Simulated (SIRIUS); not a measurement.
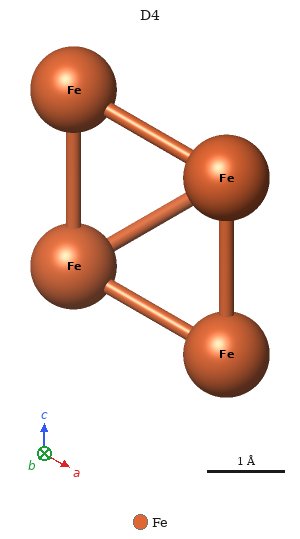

A crystal of Fe (set up in Im-3m), relaxed (cell and atoms) with several dispersion corrections. The picture shows the result with D4. Style: ball-and-stick. Shown: the cell of the calculation, along the b axis.

Computed with SIRIUS 7.12.0: revPBE, dojo-sr-pbe-0.4.1-standard. Set-up: plane-wave cutoff 1228 eV; k-point mesh 6 × 6 × 6; occupations fermi-dirac; smearing width 0.05 eV; optimiser BFGS; collinear spin.

| dispersion correction | volume (Å³/atom) | a (Å) |
| --- | --- | --- |
| D4 | 11.152 | 2.438 |
| D3(BJ) | 11.061 | 2.431 |
| D3 | 11.031 | 2.429 |
| none | ? | ? |

### Fill in the missing row.

With none the volume is the largest of the series, above D4 (11.152). The calculation gives 11.582 Å³/atom (a = 2.469 Å). In order of volume: D3 < D3(BJ) < D4 < none; the spread is 5.0 %.

Whether another phase lies lower wasn't checked.

Limits of the set-up: the k-point mesh may be coarse for a cell with partly filled bands; only the magnetic order of this start and cell was tried (total moment 2.2 μB per cell).

Wall time of the runs: revPBE cell relaxation, 43 s; revPBE+D3 cell relaxation, 45 s; revPBE+D4 cell relaxation, 50 s; revPBE+D3(BJ) cell relaxation, 50 s. They ran on 4 threads of AMD EPYC 7R43 (Zen 3). The times give a sense of scale, and aren't a controlled comparison. The hosts were shared with other jobs.
